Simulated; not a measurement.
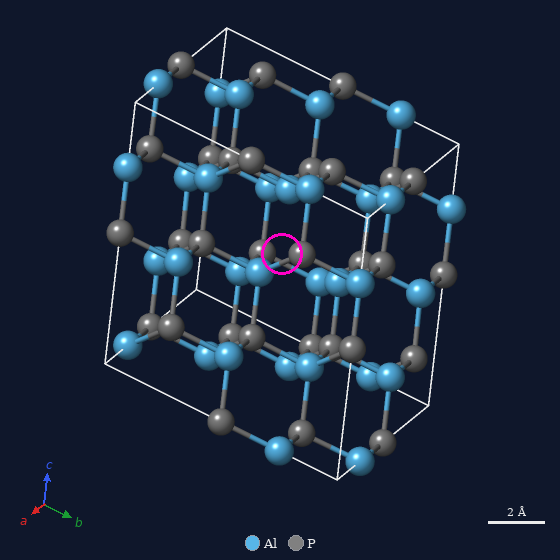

Shown here is a ball-and-stick view of the crystal, taken slightly off an axis. The wireframe shows the supercell. The host is AlP, in a cell of 32 sites, and the cell carries a charge of +1. A ring marks the defect's site.

> Name the defect and give its surroundings.

A phosphorus vacancy. Around the empty site lie four Al at about 2.3 Å.

The atoms were relaxed in the host's cell with the program, DFT PBE, scalar-relativistic, plane waves, PAW.

Cost: the PBE relaxation behind this (31 atoms in its input) took 17 s (wall time) on 4 threads of Arm Neoverse V1, with a peak memory of 0.93 GiB. The machine was shared, so the time is rough. The program was a development build.
